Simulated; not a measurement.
Take the following structure.

```
Sc Si
1.0
     9.91031    0.00000    0.00000
     0.00000    3.99468    0.00000
     0.00000    0.00000   11.50674
Sc Si
12 12
Direct
  0.86092 0.00000 0.89856
  0.86092 0.00000 0.26086
  0.86092 0.00000 0.57971
  0.63908 0.50000 0.10144
  0.63908 0.50000 0.42029
  0.63908 0.50000 0.73914
  0.36092 0.50000 0.89856
  0.36092 0.50000 0.26086
  0.36092 0.50000 0.57971
  0.13908 0.00000 0.10144
  0.13908 0.00000 0.42029
  0.13908 0.00000 0.73914
  0.58138 0.00000 0.89856
  0.58138 0.00000 0.26086
  0.58138 0.00000 0.57971
  0.91862 0.50000 0.10144
  0.91862 0.50000 0.42029
  0.91862 0.50000 0.73914
  0.08138 0.50000 0.89856
  0.08138 0.50000 0.26086
  0.08138 0.50000 0.57971
  0.41862 0.00000 0.10144
  0.41862 0.00000 0.42029
  0.41862 0.00000 0.73914
```

**Summarise the structure in words.**

The solid is ScSi. Its lattice is base-centred monoclinic, its space group C2/m (No. 12). One cell contains 12 Sc, 12 Si, 24 atoms in all. About every Sc there are seven Si at 2.77 to 3.13 Å. Si takes three kinds of site: 4i with seven Sc and one Si (2.77 to 3.13 Å to Sc, 2.44 Å to Si); 4i with seven Sc and two Si (2.77 to 2.96 Å to Sc, 2.44 Å to Si); 4i with seven Sc and two Si (2.77 to 2.96 Å to Sc, 2.44 Å to Si). The bonds build a three-dimensional framework.

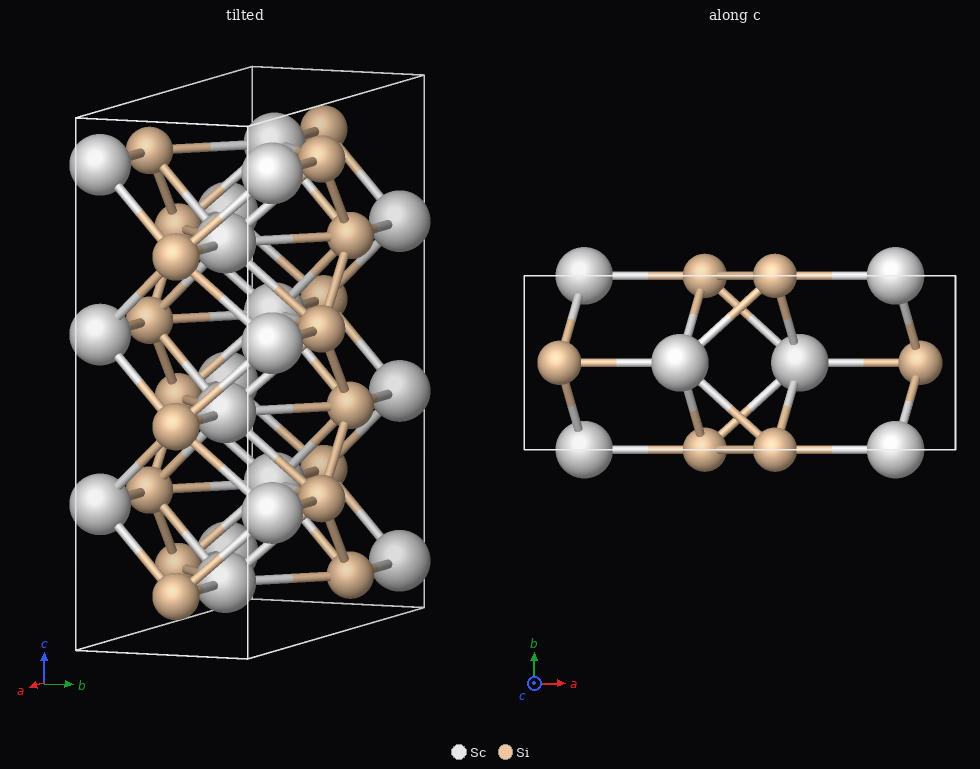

This ball-and-stick model is shown slightly off an axis and along the c axis. The lines enclose the conventional unit cell; boundary atoms appear with their images.

Starting structure: a structure listed in the Materials Project. The cell was then strained or its atoms displaced on purpose. The program was used for an electronic-structure calculation on it.

At this level of theory the cell isn't at rest (force components up to 1.2 eV/Å), so its distances can differ from those at equilibrium, the more so the softer the solid.

The PBE single point behind this (12 atoms in its input) took 2.4 min of wall time on 2 threads of Arm Neoverse V2, with a peak memory of 2.5 GiB. Launch command: `dft run input.yaml --threads 2 --pin off --max-ram 5120MiB --backend cpu --events-out ev --progress --plain --runs-dir out`. The host was shared with other jobs. The program was a development build.
